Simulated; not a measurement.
**Single-point calculation, with input and output: ZrSe2**

ZrSe2 (slab, 6 atoms in the cell), computed with DFT PBE+D3(BJ), scalar-relativistic, plane waves, PAW, PAW set soft_1, no spin polarisation.

The structure derives from an entry of the Crystallography Open Database.

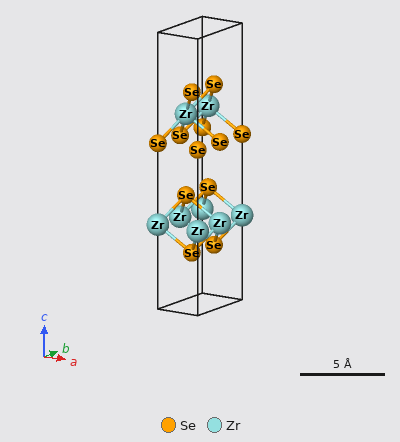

Fig. 1: The input geometry (ball-and-stick view of the 1 × 2 repeat of the cell, with the vacuum cut short, seen slightly off an axis).

## The input
```yaml
crystal:
  lattice:
    - [3.7546299408, 0.0, 0.0]
    - [-1.8773149704, 3.2516049106, 0.0]
    - [0.0, 0.0, 23.8752160697]
  atoms:
    - { symbol: Se, position: [0.6666666667, 0.3333333333, 0.1884799696] }
    - { symbol: Zr, position: [0.0, 0.0, 0.2552355547] }
    - { symbol: Se, position: [0.3333333333, 0.6666666667, 0.3219911398] }
    - { symbol: Se, position: [1.0, 1.0, 0.4606286286] }
    - { symbol: Zr, position: [0.3333333333, 0.6666666667, 0.5273842136] }
    - { symbol: Se, position: [0.6666666667, 1.3333333333, 0.5941397987] }
basis:
  ecutwfc: 420
kpoints:
  mp_grid: { grid: [9, 9, 1] }
hamiltonian:
  xc: pbe
  pseudopotentials: { kind: paw, paw: { folder: soft_1 } }
  dispersion: d3bj
scf:
  occupations: { method: gaussian, width: 0.05 }
output:
  forces: true
  eigenvalues: true
efield:
  axis: 3
  dipole_correction: true
  ramp_width: 0.04
```

Launched with:
```bash
dft run input.yaml --threads 2 --pin off --max-ram 6144MiB --backend cpu --events-out ev --progress --plain --runs-dir out
```

## Output
```
Engine: dft, x86_64-unknown-linux-gnu
Pseudopotentials: kind: paw
Pseudopotential: Se, paw, valence charge 16, recommended cutoff 420 eV (normal), [file]
Pseudopotential: Zr, paw, valence charge 12, recommended cutoff 420 eV (normal), [file]
Functional definition: PBE
  parameter kappa = 0.804
  parameter beta = 0.06672455060314922
  exchange = pbe_x(kappa = kappa, mu = beta*pi^2/3)
  correlation = pbe_c(beta = beta)
Crystal: 6 atoms, lattice volume = 291.482 Å³
Basis set: ecut = 420 eV, 5719 PW (Γ), exchange–correlation on 54×54×320 points (8 copies of the dense FFT grid, shifted against one another)
Bands: 53, of which v1, the nominal top of the filled ones, is band 44 counted from 1 (43 counted from 0)
Symmetry: 6 space group operations
k-points: 12 of 81 (time reversal used)
Non-local potential: Se, projectors of the file, l = 0: 2, l = 1: 2, l = 2: 3, l = 3: 1
Non-local potential: Zr, projectors of the file, l = 0: 3, l = 1: 2, l = 2: 2, l = 3: 1
PAW form: soft (Blöchl's): semilocal exchange-correlation on the pseudo side does not see the compensation charge
PAW one-centre angular grid: Se, 590 points (default); XC on 64 Gauss nodes
PAW one-centre angular grid: Zr, 590 points (default); XC on 64 Gauss nodes
Initial density: superposition of atomic densities (neutral atoms: chi_scale 0, normalization atom)
Initial wavefunctions: pseudopotential atomic-orbital guess
Functional: x = pbe(κ = 0.804, μ = 0.2195149727645171), c = pbe(β = 0.06672455060314922)
SCF iter   1: F=—  HF=-30255.016936 eV  |F-HF|=—  |Δ(HF+E_count)|=         —  Δρ=2.74e-2  dr2=3.32e0  ethr=3.10e-3  p=-0.000 e·Å  D=-9.27e-7 V/Å  ΔV_dip=0.00 eV  dr2_dipole=4.58e-9  V_vac-E_F(+/−)=6.58/6.58 eV  ⟨swp⟩=7.4  Hψ=2441  notcnv=0
efield: sawtooth ramp at fractional position 0.8713 (placed from the atoms, in the widest stretch of the axis that holds none; the zero of the levels goes with the place), width 0.0400; the density the first Hamiltonian is built on has a dipole p = -0.000 e·Å; the dipole correction subtracts the counter field D = -9.27e-7 V/Å, which shifts the + side's vacuum level by +0.00 eV against the − side's; the planar-averaged density in the ramp window peaks in size at 2.6e-6 e/Å³
preconditioner: auto → Resta (q_TF=auto, 2.235 Å⁻¹)  ε∞=3.3  [insulator: Δε(μ)=0.872 eV  Ē_g=8.174 eV  σ=0.050 eV  W_gap=1.00  n_scr=70 (ndim 8)  ℏωp=12.3 eV  f_vac=0.464  D(μ)=0.00/eV (n_scr^D=0)  ε∞_Penn≈3.3  vacuum switching on, ρ_ref=4.8e-3 e/Å³]
SCF iter   2: F=—  HF=-30254.208457 eV  |F-HF|=—  |Δ(HF+E_count)|=   8.08e-1  Δρ=1.21e-2  dr2=6.61e-1  ethr=3.10e-3  p=-0.000 e·Å  D=-6.65e-6 V/Å  ΔV_dip=0.00 eV  dr2_dipole=2.43e-8  V_vac-E_F(+/−)=6.20/6.20 eV  ⟨swp⟩=3.0  Hψ=1028  notcnv=0  defer=34
SCF iter   3: F=—  HF=-30254.108405 eV  |F-HF|=—  |Δ(HF+E_count)|=   1.00e-1  Δρ=6.18e-3  dr2=1.24e-1  ethr=7.52e-4  p=0.000 e·Å  D=4.13e-5 V/Å  ΔV_dip=-0.00 eV  dr2_dipole=9.24e-8  V_vac-E_F(+/−)=5.71/5.71 eV  ⟨swp⟩=2.1  Hψ=845  notcnv=0  defer=34
SCF iter   4: F=—  HF=-30254.100073 eV  |F-HF|=—  |Δ(HF+E_count)|=   8.33e-3  Δρ=1.69e-3  dr2=8.97e-3  ethr=1.41e-4  p=-0.000 e·Å  D=-3.13e-5 V/Å  ΔV_dip=0.00 eV  dr2_dipole=1.85e-7  V_vac-E_F(+/−)=5.50/5.50 eV  ⟨swp⟩=2.3  Hψ=877  notcnv=0  defer=34
SCF iter   5: F=—  HF=-30254.102665 eV  |F-HF|=—  |Δ(HF+E_count)|=   2.59e-3  Δρ=3.92e-4  dr2=1.41e-3  ethr=1.02e-5  p=0.000 e·Å  D=1.39e-4 V/Å  ΔV_dip=-0.00 eV  dr2_dipole=2.22e-6  V_vac-E_F(+/−)=5.40/5.41 eV  ⟨swp⟩=2.0  Hψ=777  notcnv=0  defer=34
SCF iter   6: F=—  HF=-30254.102960 eV  |F-HF|=—  |Δ(HF+E_count)|=   2.95e-4  Δρ=2.75e-4  dr2=2.12e-3  ethr=1.60e-6  p=-0.000 e·Å  D=-2.26e-4 V/Å  ΔV_dip=0.01 eV  dr2_dipole=6.02e-6  V_vac-E_F(+/−)=5.37/5.36 eV  ⟨swp⟩=2.2  Hψ=819  notcnv=0  defer=34
SCF iter   7: F=—  HF=-30254.102849 eV  |F-HF|=—  |Δ(HF+E_count)|=   1.11e-4  Δρ=1.18e-4  dr2=3.29e-4  ethr=1.60e-6  p=-0.000 e·Å  D=-6.32e-5 V/Å  ΔV_dip=0.00 eV  dr2_dipole=4.23e-7  V_vac-E_F(+/−)=5.37/5.36 eV  ⟨swp⟩=2.0  Hψ=695  notcnv=0  defer=34
SCF iter   8: F=—  HF=-30254.102821 eV  |F-HF|=—  |Δ(HF+E_count)|=   2.78e-5  Δρ=5.91e-5  dr2=4.80e-5  ethr=3.74e-7  p=-0.000 e·Å  D=-5.12e-5 V/Å  ΔV_dip=0.00 eV  dr2_dipole=2.99e-7  V_vac-E_F(+/−)=5.36/5.36 eV  ⟨swp⟩=2.2  Hψ=727  notcnv=0  defer=34
SCF iter   9: F=—  HF=-30254.102845 eV  |F-HF|=—  |Δ(HF+E_count)|=   2.37e-5  Δρ=1.15e-5  dr2=1.82e-6  ethr=5.45e-8  p=0.000 e·Å  D=5.11e-5 V/Å  ΔV_dip=-0.00 eV  dr2_dipole=3.11e-7  V_vac-E_F(+/−)=5.36/5.36 eV  ⟨swp⟩=2.0  Hψ=793  notcnv=0  defer=34
SCF iter  10: F=—  HF=-30254.102845 eV  |F-HF|=—  |Δ(HF+E_count)|=   2.38e-7  Δρ=8.09e-6  dr2=1.20e-6  ethr=2.07e-9  p=-0.000 e·Å  D=-7.93e-5 V/Å  ΔV_dip=0.00 eV  dr2_dipole=7.18e-7  V_vac-E_F(+/−)=5.36/5.36 eV  ⟨swp⟩=2.7  Hψ=782  notcnv=0  defer=34
SCF iter  11: F=-30254.102845 eV  HF=-30254.102845 eV  |F-HF|=1.80e-9  |Δ(HF+E_count)|=   6.47e-8  Δρ=1.48e-6  dr2=1.87e-8  ethr=1.14e-10  p=-0.000 e·Å  D=-7.92e-6 V/Å  ΔV_dip=0.00 eV  dr2_dipole=6.34e-9  V_vac-E_F(+/−)=5.36/5.36 eV  ⟨swp⟩=12.0  Hψ=3085  notcnv=0
SCF 1 converged in 11 iterations: F = -30254.102845 eV  dr2 = 1.87e-8
  greatest PAW one-centre occupation: 1.000 electrons in one spin orbital (limit 2), on the Se atom at site 2 (counted from 0), in its partial waves of l = 2
```

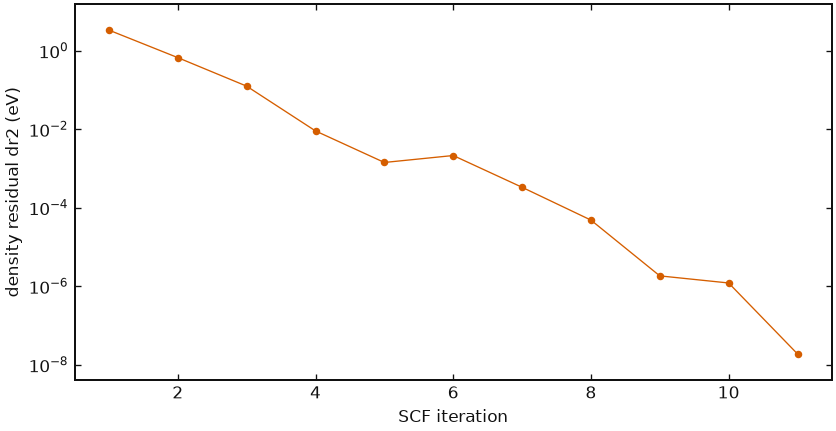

Fig. 2: Convergence of the self-consistent field: density residual dr2 against the SCF iteration. The residual falls almost steadily, with no more than small rises.

```
SCF converged after 11 iterations
Free energy (F): -30254.102845 eV
Harris-Foulkes:  -30254.102845 eV  (|F-HF|=1.80e-9)
Internal energy: -30254.102844 eV  (E = F + TS)
E sigma→0 (E₀):  -30254.102844 eV
Entropy (-TS):   -0.000000 eV (-0.000 meV/atom)
Fermi energy:    2.039660 eV
Dipole field:    D = 0.000081 V/Å  (p = 0.000130 e·Å, saw-weighted, corrected)
Work function:   Φ+ = 5.3601 eV   Φ− = 5.3620 eV
Levels:          The Fermi level and band energies are counted from a zero that moves with the ramp; work functions are not
--- Per-component energies (eV) ---
  E_band       = -2394.421893
  E_kinetic    = 1074.692455
  E_local      = -66622.799303  (includes V_loc(G=0)·N_el)
  E_nonlocal   = -1272.355779
  E_hartree    = 33047.400588
  E_xc         = -651.827173
  E_vxc        = -729.520171  (∫ρ·V_xc dr)
  E_paw        = -14446.602905  (= ΣΔE_a)
  E_vpaw       = -939.234357  (= ΣTr[D̂ρ^β])
  E_aug_tail   = -0.001569  (compensation charges beyond the density's cutoff)
  E_efield     = 0.000000  (sawtooth field / dipole correction)
  E_vefield    = 0.000000  (∫n·V_field dr)
  E_ewald      = 18619.313226
  E_disp       = -1.922386  (pairwise vdW)
  E_smearing   = -0.000000  (= −TS)
  E_closure    = -0.000000  (closes the sum)
  Σ components = -30254.102845   (vs F -30254.102845, Δ=0.00e0)
--- Forces (eV/Å), atoms counted from 1 ---
  atom   1  Se     0.00000000     0.00000000     0.01009472
  atom   2  Zr     0.00000000    -0.00000000     0.03777673
  atom   3  Se     0.00000000    -0.00000000     0.04112974
  atom   4  Se    -0.00000000     0.00000000    -0.04119852
  atom   5  Zr    -0.00000000     0.00000000    -0.03769358
  atom   6  Se     0.00000000    -0.00000000    -0.01016989
  max |Σ_I F_I| component: 6.08e-5 eV/Å
--- Band table (eV; the first three rows and the last of 12) ---
  k-point 0: bands = ["-47.5656", "-47.5655", "-45.0089", "-45.0089", "-45.0089", "-45.0089", "-45.0032", "-45.0031", "-45.0014", "-45.0014", "-45.0013", "-45.0013", "-44.9915", "-44.9915", "-44.9913", "-44.9913", "-44.9847", "-44.9847", "-44.9845", "-44.9845", "-44.9843", "-44.9841", "-25.6111", "-25.6110", "-25.4954", "-25.4954", "-25.4953", "-25.4953", "-11.2251", "-11.1301", "-10.3519", "-10.2255", "-2.5419", "-2.0940", "-0.6441", "-0.6441", "-0.6251", "-0.6251", "0.2511", "1.0940", "1.8379", "1.8379", "1.8974", "1.8974", "2.9732", "2.9732", "2.9804", "2.9804", "3.4408", "3.6224", "6.3134", "6.3134", "6.3703"]
  k-point 1: bands = ["-47.5642", "-47.5642", "-45.0089", "-45.0088", "-45.0087", "-45.0087", "-45.0031", "-45.0031", "-45.0014", "-45.0013", "-45.0013", "-45.0012", "-44.9914", "-44.9913", "-44.9912", "-44.9911", "-44.9847", "-44.9847", "-44.9845", "-44.9845", "-44.9842", "-44.9840", "-25.6054", "-25.6053", "-25.5193", "-25.5192", "-25.5005", "-25.5004", "-11.1139", "-11.0204", "-10.3405", "-10.2227", "-2.3836", "-1.9508", "-1.0529", "-0.9164", "-0.5896", "-0.5650", "0.6533", "0.8860", "0.9739", "1.2922", "1.4309", "1.4930", "2.9995", "3.0441", "3.4074", "3.4355", "3.6896", "3.9492", "5.6900", "5.7977", "6.2143"]
  k-point 2: bands = ["-47.5609", "-47.5608", "-45.0088", "-45.0088", "-45.0084", "-45.0084", "-45.0030", "-45.0030", "-45.0013", "-45.0013", "-45.0011", "-45.0011", "-44.9913", "-44.9911", "-44.9909", "-44.9907", "-44.9848", "-44.9846", "-44.9845", "-44.9843", "-44.9841", "-44.9839", "-25.5922", "-25.5921", "-25.5780", "-25.5779", "-25.5134", "-25.5134", "-10.8217", "-10.7343", "-10.3052", "-10.2108", "-2.0047", "-1.6763", "-1.4851", "-1.2608", "-0.5018", "-0.4633", "-0.4604", "-0.4234", "0.9391", "0.9530", "1.0089", "1.1947", "2.6914", "2.8063", "3.9720", "4.0148", "4.0958", "4.3724", "5.3688", "5.7432", "6.1739"]
  k-point 11: bands = ["-47.5527", "-47.5526", "-45.0089", "-45.0088", "-45.0075", "-45.0075", "-45.0027", "-45.0027", "-45.0010", "-45.0010", "-45.0010", "-45.0010", "-44.9913", "-44.9911", "-44.9897", "-44.9895", "-44.9845", "-44.9845", "-44.9843", "-44.9843", "-44.9838", "-44.9836", "-25.6327", "-25.6327", "-25.6326", "-25.6326", "-25.5562", "-25.5561", "-10.0998", "-10.0997", "-10.0771", "-10.0769", "-1.7743", "-1.6807", "-1.6807", "-1.6338", "-1.6337", "-1.5702", "-0.5088", "-0.5088", "-0.3315", "-0.3199", "-0.0204", "-0.0203", "3.7760", "3.7761", "4.1928", "4.2797", "4.2798", "4.3492", "6.0281", "6.2878", "6.2879"]
```

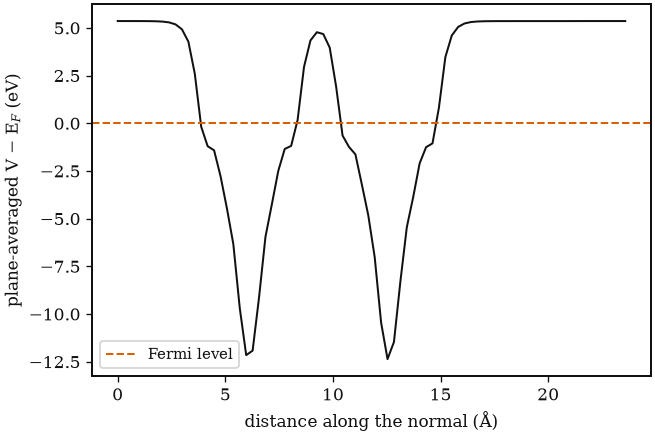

Fig. 3: Plane average of the electrostatic potential energy of an electron across the cell, from the Fermi level. The vacuum level lies 5.36 eV above the Fermi level.

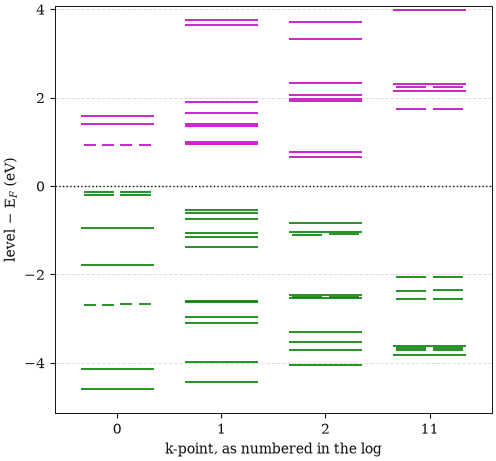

Fig. 4: Kohn–Sham levels near the Fermi level (dotted) at the few k-points that the log prints; levels within 0.02 eV of each other stand side by side. Among these points the highest filled and lowest empty levels are 0.79 eV apart; the gap on the full mesh, 0.29 eV, has an edge at a point that isn't printed.

## Summary

- outcome: converged
- electrons treated: 88
- free energy: −30254.1028 eV
- work function, top face: 5.36 eV
- work function, bottom face: 5.36 eV
- Fermi energy: 2.040 eV
- gap on the k-point mesh: 0.29 eV
- work function (upper face): 5.36 eV
- largest force (length of the vector): 0.041 eV/Å
- hardware: 2 threads of Intel Xeon (Granite Rapids), 32 GiB of memory available, shared host
- wall time: 7.4 s (CPU time 14 s)
- peak memory: 0.62 GiB
